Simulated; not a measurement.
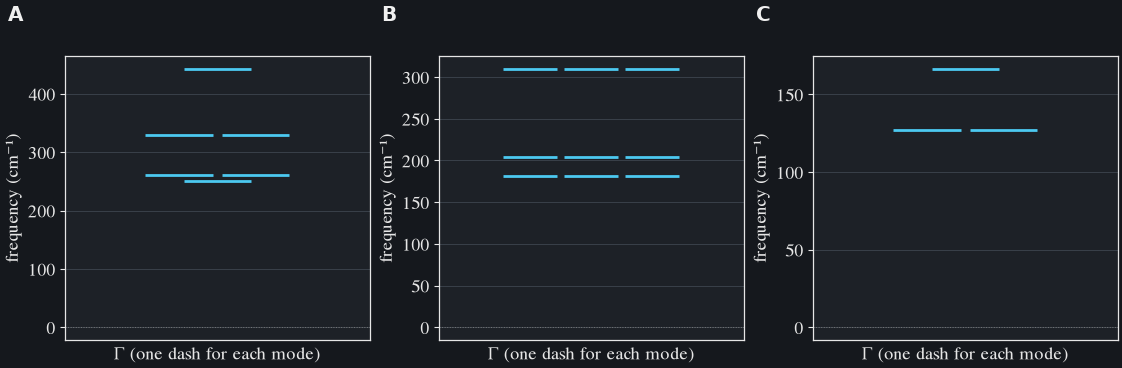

Each panel shows the zone-centre optical phonon frequencies (the three acoustic modes are left out) for one of these solids: Al₂Ru, I4/mmm (No. 139), 13.7 Å³/atom; HgPd, P4/mmm (No. 123), 17.0 Å³/atom; Ni₃Ge, Pm-3m (No. 221), 10.7 Å³/atom.

How it was computed, with an electronic-structure code: harmonic phonon frequencies at the zone centre with atoms at rest in the given cell, without the long-range term of polar modes, the three translations left out, imaginary frequencies are negative; plane waves with PAW datasets, Γ-centred k mesh. Level: PBEsol, no spin polarisation.

**Which panel belongs to which solid?**

A is Al₂Ru (modes from 250.2 to 443.4 cm⁻¹); B is Ni₃Ge (modes from 181.2 to 310.3 cm⁻¹); C is HgPd (modes from 126.9 to 166.7 cm⁻¹).

For Al₂Ru, limits of the calculation: metal sensitive to the k mesh.

For HgPd, limits of the calculation: metal sensitive to the k mesh.

For Ni₃Ge, limits of the calculation: metal sensitive to the k mesh; no spin polarisation, a magnetic state may lie lower.

Run times: 3 timed runs behind this (PBEsol phonon) needed 2.6 to 4.3 min of wall time each, on 1 to 2 threads of Arm Neoverse V1 or Arm Neoverse V2. The hosts were shared, so the times are rough. The program was a development build.
